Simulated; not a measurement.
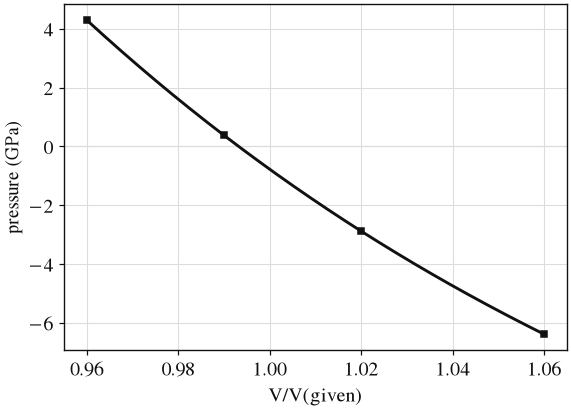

The plot gives the computed pressure against V/V(given).

Computed with an electronic-structure code: periodic Kohn-Sham DFT of a crystal at fixed atoms, scaled to the stated factor times the given cell; pressure positive in compression, energy less spherical unpolarised free atoms. Level: PBEsol.

Q: For which of these solids was it computed?
A. ZnPt, P4/mmm (No. 123), 14.4 Å³/atom
B. AgCl, Cmcm (No. 63), 20.4 Å³/atom
C. TePd, P6_3/mmc (No. 194), 21.2 Å³/atom

A: C, TePd: pressure from −6.4 GPa to 4.3 GPa. The others give: ZnPt, pressure from −11.9 GPa to 6.7 GPa; AgCl, pressure from −5.185 GPa to −0.742 GPa.

For AgCl, limits of the calculation: PAW files made with PBE; field gradient without spin-orbit coupling on heavy atoms; small gap, it may come from the mesh; the volumes run don't bracket the minimum of the energy, so any equilibrium value is extrapolated; the atomic fractions, and in a volume scan the shape, are frozen while scaling, which makes layered, chain and framework solids too stiff.

For TePd, limits of the calculation: PAW files made with PBE; field gradient without spin-orbit coupling on heavy atoms; no gap: field gradients move with the k mesh; no spin-orbit coupling on heavy atoms; the atomic fractions, and in a volume scan the shape, are frozen while scaling, which makes layered, chain and framework solids too stiff.

For ZnPt, limits of the calculation: field gradient without spin-orbit coupling on heavy atoms; no gap: field gradients move with the k mesh; no spin-orbit coupling on heavy atoms; the atomic fractions, and in a volume scan the shape, are frozen while scaling, which makes layered, chain and framework solids too stiff.

Timing: 12 timed runs behind this (inputs of 2 to 4 atoms) took 11 to 19 s of wall time each (median 14 s), on one thread of Arm Neoverse V1. Launch command of the longest: `dft run input.yaml --threads 1 --pin off --max-ram 6144MiB --backend cpu --events-out ev --progress --plain --runs-dir out`. The hosts were shared, and the program was a development build.
